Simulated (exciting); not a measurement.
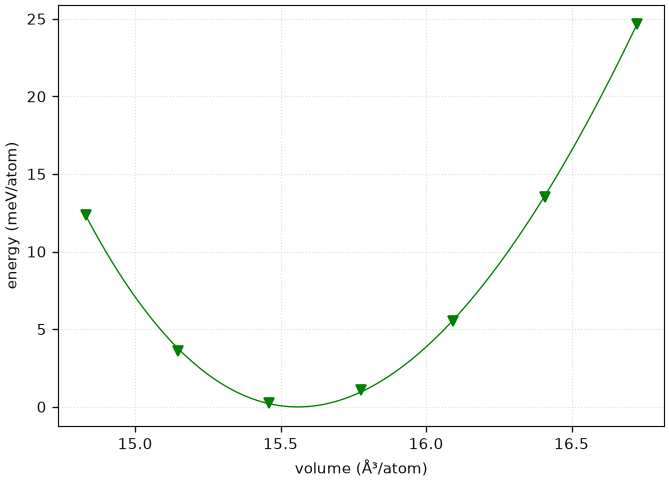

Plotted: energy against volume for MgPd, space group Pm-3m (No. 221).

Cell as given: a = 3.160 Å, b = 3.160 Å, c = 3.160 Å, α = 90.00°, β = 90.00°, γ = 90.00°; 2 atoms.

Computed with exciting sodium: all-electron LAPW DFT, no spin polarisation; energies at scaled volumes of the given cell, shape and fractions fixed, counted from the fit's minimum, third-order Birch-Murnaghan fit. Level: PBEsol.

```csv
setting,value
k mesh,8×8×8
occupations,Fermi–Dirac
smearing width,0.05 eV
potentials,"all electron LAPW+lo, shipped species files"
program settings,rgkmax 7.8
```

**Give the fitted equation-of-state parameters.**

A third-order Birch–Murnaghan fit gives V0 = 15.56 Å³/atom, B0 = 105 GPa and B′ = 5.2.

The computed values:

```csv
volume (Å³/atom),energy (meV/atom)
14.83,12.37
15.15,3.63
15.46,0.26
15.78,1.11
16.09,5.54
16.41,13.51
16.72,24.68
```

Timing: 7 of the runs behind this (PBEsol equation of state; inputs of 2 atoms) took 47 to 61 s of wall time each (median 57 s), on one thread of Intel Xeon Platinum 8375C (Ice Lake). Launch command: `OMP_NUM_THREADS=1 exciting_smp`. The hosts were shared with other jobs.
